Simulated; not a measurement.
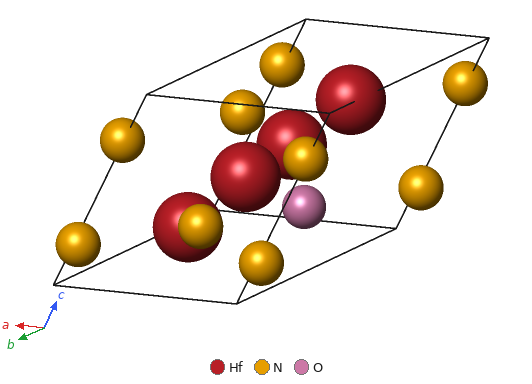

Spheres-only representation of a periodic structure, projected from a general direction. The outline marks the simulation cell. A few atoms beyond the faces are included.

Input used:
```yaml
crystal:
  lattice:
    - [4.3237506142, -2.5469358954, 0.0047870894]
    - [4.3237506142, 2.5469358954, 0.0047870894]
    - [-2.9650110656, 0.0, 4.8742091766]
  atoms:
    - { symbol: Hf, position: [0.670925521, 0.1338916519, 0.4276062996] }
    - { symbol: Hf, position: [0.8493141677, 0.3712571292, 0.0706850539] }
    - { symbol: Hf, position: [0.1338916519, 0.670925521, 0.9276062996] }
    - { symbol: Hf, position: [0.3712571292, 0.8493141677, 0.5706850539] }
    - { symbol: "N", position: [0.0418469419, 0.94767676, 0.7355854171] }
    - { symbol: "N", position: [0.94767676, 0.0418469419, 0.2355854171] }
    - { symbol: "N", position: [0.545976385, 0.7458395029, 0.2527505521] }
    - { symbol: "N", position: [0.7458395029, 0.545976385, 0.7527505521] }
    - { symbol: O, position: [0.2513998533, 0.4418700871, 0.2633716773] }
    - { symbol: O, position: [0.4418700871, 0.2513998533, 0.7633716773] }
basis:
  ecutwfc: 500
kpoints:
  mp_grid: { grid: [6, 6, 6] }
hamiltonian:
  xc: r2scan
scf:
  occupations: { method: gaussian, width: 0.05 }
output:
  forces: true
  stress: true
  eigenvalues: true
```
Run as:
```sh
dft run input.yaml --threads 2 --pin off --max-ram 5120MiB --backend cpu --events-out ev --progress --plain --runs-dir out
```

Theory: DFT r2SCAN, scalar-relativistic, plane waves, PAW. Numerical settings: 500 eV cutoff, 6×6×6 k-mesh, Gaussian smearing of 0.05 eV, no spin polarisation.

Q: Is it conducting or gapped at this level?

A: An insulator at this level, with a gap of 3.03 eV on the k-mesh (the true edges may lie between mesh points, so the gap can be somewhat smaller).

Q: Give the pressure and its sign.

A: The computed pressure is 53.8 GPa (compressed: it would expand). The stress isn't hydrostatic: its largest component is 65.7 GPa in size.

The structure comes from a structure listed in the Materials Project. The cell was then strained or its atoms displaced on purpose. A calculation with the program used it as input.

At this level of theory the run's own cell isn't at rest (compressed, at 54 GPa and force components up to 1.1 eV/Å), so its distances can differ from those at equilibrium, the more so the softer the solid.

Time and hardware: the r2SCAN single point behind this (10 atoms in its input) took 54 s of wall time on 2 threads of Intel Xeon at 2.7 GHz, with a peak memory of 1 GiB. The host was shared, so the time is rough. The program was a development build.
